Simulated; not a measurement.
System: SiNi₃.

Input file:

```
crystal:
  lattice:
    - [3.542, 0.0, 0.0]
    - [0.0, 3.542, 0.0]
    - [0.0, 0.0, 3.542]
  atoms:
    - { symbol: Ni, position: [0.5, 0.5, 0.0], spin: 1.0 }
    - { symbol: Ni, position: [0.5, 0.0, 0.5], spin: 1.0 }
    - { symbol: Ni, position: [0.0, 0.5, 0.5], spin: 1.0 }
    - { symbol: Si, position: [0.0, 0.0, 0.0] }
hamiltonian:
  xc: lda
  pseudopotentials: { kind: paw }
magnetization:
  spin_polarized: true
kpoints:
  mp_grid: { grid: [8, 8, 8] }
scf:
  occupations: { method: fermi_dirac, width: 0.05 }
output:
  forces: true
  stress: true
  eigenvalues: true
  write_density: true
  write_potential: true
  elf: true
  volumetric_format: npy
relax:
  f_tol: 0.01
  max_steps: 40
  cell: { stress_tol: 0.05 }
```

Run with:

```sh
dft run input.yaml --threads 2 --pin off --max-ram 5632MiB --backend cpu --events-out ev --progress --plain --runs-dir out
```

Below, planes, directions and counts refer to the conventional cell (a = 3.43 Å, b = 3.43 Å, c = 3.43 Å, α = 90.00°, β = 90.00°, γ = 90.00°).

The fields are those of the run's last geometry, not of the input's.

Space group Pm-3m; the program warned that a starting moment wasn't kept; spin-polarised, but the moments vanished.

Theory: Kohn-Sham DFT of a periodic cell, LDA, built-in PAW.

> Predict the valence pseudo-density and electron localisation function between the atoms.

Ni–Ni (2.42 Å): the density is about 0.38 e/Å³ at the midpoint; the ELF is about 0.25 at the midpoint: no localised pair shows between them.
Si–Ni (2.42 Å): ρ is about 0.39 e/Å³ halfway; the ELF peaks at about 0.60 in the valence shell of Si, 0.9 Å from its nucleus, and is about 0.40 at the midpoint.

> Metal or insulator at this level of theory?

It has no gap at the Fermi level in this calculation.

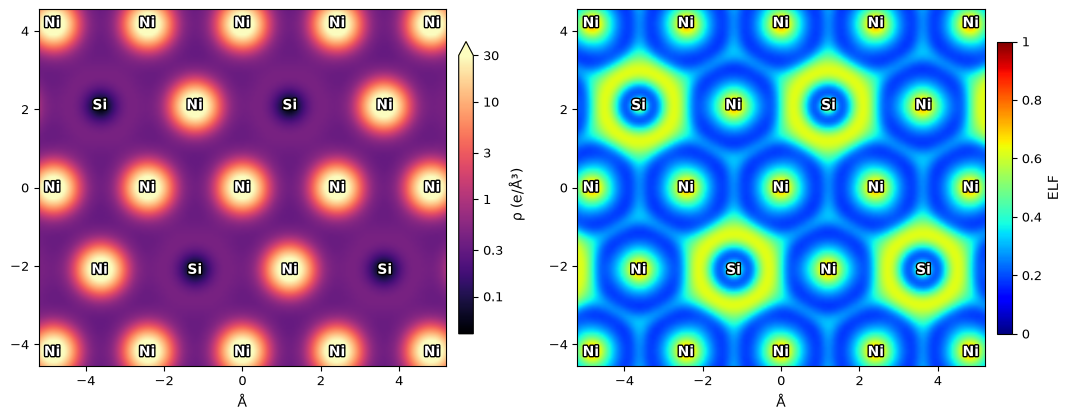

Computed valence pseudo-density and electron localisation function on the (111) plane of the conventional cell, in this order. 

The density is the valence pseudo-density of a PAW calculation; it isn't the true density close to the nuclei.
